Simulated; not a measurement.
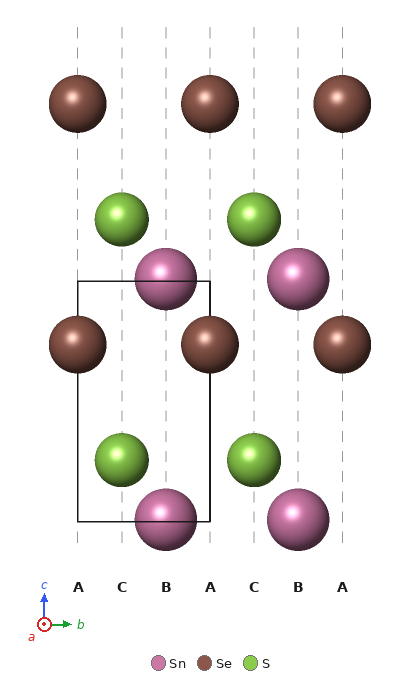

Projection along an edge of the hexagonal mesh, stacking direction c upwards. The dashed lines mark the three columns A (0, 0), B (1/3, 2/3) and C (2/3, 1/3). The sequence starts with the first layer at or above the cell's origin.

SnSeS. Coordinates: coordinates from a relaxation with the program, DFT PBE+D3(BJ), scalar-relativistic, plane waves, PAW.

Question: Give the sequence of layers in one repeat, with element and column.

Answer: Sn(B) – S(C) – Se(A) (three layers in 5.91 Å).

Question: How are the S and Se layers alone stacked?

Answer: S and Se layers alone: CA, the hexagonal close-packed type.

Question: Which positions between or in the S and Se layers do the other atoms fill?

Answer: Sn: one octahedral site, counted in one hexagonal cell. One of the two gaps between S and Se layers is empty, 2.84 Å wide.

Question: What short polytype symbol fits?

Answer: Polytype symbol 1T, the symbol of a layered MX2 polytype (number of slabs in the repeat and lattice).

Heights of the layers:

```csv
layer,atoms (column),height (Å),to next (Å)
1,Sn(B),0.05,1.46
2,S(C),1.51,2.84
3,Se(A),4.35,1.61
```

Run time: a run of the PBE+D3(BJ) cell relaxation behind this (3 atoms in its input) needed 30 s of wall time on 4 threads of Intel Xeon Platinum 8259CL (Skylake/Cascade Lake), with a peak memory of 0.6 GiB. The host was shared with other jobs. The program was a development build.
